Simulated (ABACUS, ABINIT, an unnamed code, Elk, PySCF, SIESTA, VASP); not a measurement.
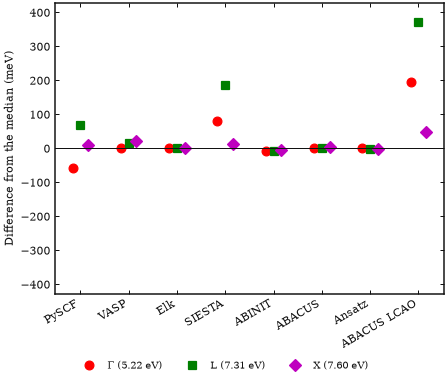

Lowest conduction level at each named k point, counted from the valence-band top at Γ, for rocksalt NaCl, space group Fm-3m, 2 atoms in the primitive cell; cubic a = 5.588 Å. Eight runs by seven programs used PBE (no spin polarisation, no spin-orbit coupling) on the same cell and 8×8×8 k mesh. The plot shows each result less the median of the plane-wave and all-electron runs, which the legend gives.

What spread should one expect between these programs?

Answer. The plane-wave and all-electron programs (unnamed code, VASP, Elk, ABACUS and ABINIT) agree within 29 meV at these points; their potentials differ as well, also in the shells treated as valence. PySCF departs by up to +68 meV (at L), ABACUS LCAO departs by up to +372 meV (at L) and SIESTA departs by up to +187 meV (at L).

| program | kind | valence electrons | Γ (eV) | L (eV) | X (eV) |
| --- | --- | --- | --- | --- | --- |
| PySCF | local basis | 16 | 5.159 | 7.377 | 7.604 |
| VASP | plane waves | 14 | 5.216 | 7.324 | 7.617 |
| Elk | all-electron | – | 5.217 | 7.308 | 7.595 |
| SIESTA | local basis | 16 | 5.296 | 7.495 | 7.609 |
| ABINIT | plane waves | 16 | 5.208 | 7.301 | 7.589 |
| ABACUS | plane waves | 16 | 5.217 | 7.310 | 7.598 |
| unnamed code | plane waves | 16 | 5.216 | 7.306 | 7.595 |
| ABACUS LCAO | local basis | 16 | 5.411 | 7.680 | 7.642 |

Settings. DZVP-MOLOPT-SR/GTH-PBE (potentials made for PBE), 8×8×8 k mesh in the self-consistent step, Fermi-Dirac smearing of 0.05 eV (PySCF). VASP PAW PBE potentials, release 64 (Cl, Na_pv), 520 eV cutoff, Fermi-Dirac smearing of 0.05 eV (VASP 6.6.1). all-electron APW+lo, Fermi-Dirac smearing of 0.05 eV (Elk). PseudoDojo 0.4 standard (PBE files), Fermi-Dirac smearing of 0.05 eV (SIESTA 5.4.2). JTH PAW PBE v2.0, 1088 eV cutoff, Fermi-Dirac smearing of 0.05 eV (ABINIT 10.8.3 (patched build)). PseudoDojo NC SR 0.4.1 PBE standard, 1211 eV cutoff, Fermi-Dirac smearing of 0.05 eV (ABACUS). Unnamed-code PAW, 420 eV cutoff, Fermi-Dirac smearing of 0.05 eV (unnamed code). PseudoDojo NC SR 0.4.1 PBE standard, DZP LCAO (the cutoffs set its grid) basis, Fermi-Dirac smearing of 0.05 eV (ABACUS 3.10.1).

LDA, GGA and most meta-GGA functionals understate gaps. The cell is a database's computed one. PySCF, ABACUS LCAO and SIESTA: the basis of atomic orbitals isn't converged, which shifts gaps and empty levels. ABACUS LCAO: the atomic orbitals were generated for these runs and aren't a published set.

Cost: PBE single point in the unnamed code, 1.5 s on one thread. The hosts were shared, and the unnamed code was a development build.
